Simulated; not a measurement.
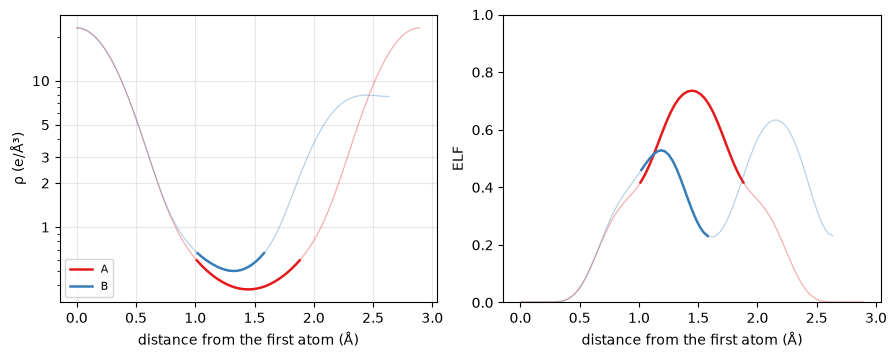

Figure 1: Sb2Os. Valence charge density (pseudo) and ELF along straight lines between neighbouring atoms. Thin, pale parts lie inside the atomic spheres.

Space group Pnnm; changed on purpose from its base cell (volume × 1.03, shape and atoms relaxed); computed pressure about −4 GPa in this cell; computed without spin polarisation.

All numbers below come from DFT LDA, scalar-relativistic, plane waves, PAW.

Core electrons are frozen (PAW), and the valence fields are smoothed inside the atomic spheres.

```
Sb Os
1.0
     5.96383    0.00000    0.00000
     0.00000    6.70085    0.00000
     0.00000    0.00000    3.23278
Sb Os
4 2
Direct
  0.18262 0.35784 0.00000
  0.81738 0.64216 0.00000
  0.68262 0.14216 0.50000
  0.31738 0.85784 0.50000
  0.00000 0.00000 0.00000
  0.50000 0.50000 0.50000
```

Which curve belongs to which contact (Sb–Os and Sb–Sb)? The first atom named is at distance zero.

Answer. Curve A: Sb–Sb (2.89 Å): the density is about 0.38 e/Å³ at the midpoint; the ELF peaks at about 0.75 between the atoms. Curve B: Sb–Os (2.63 Å): ρ at the midpoint is about 0.5 e/Å³; the ELF is about 0.45 at the midpoint.
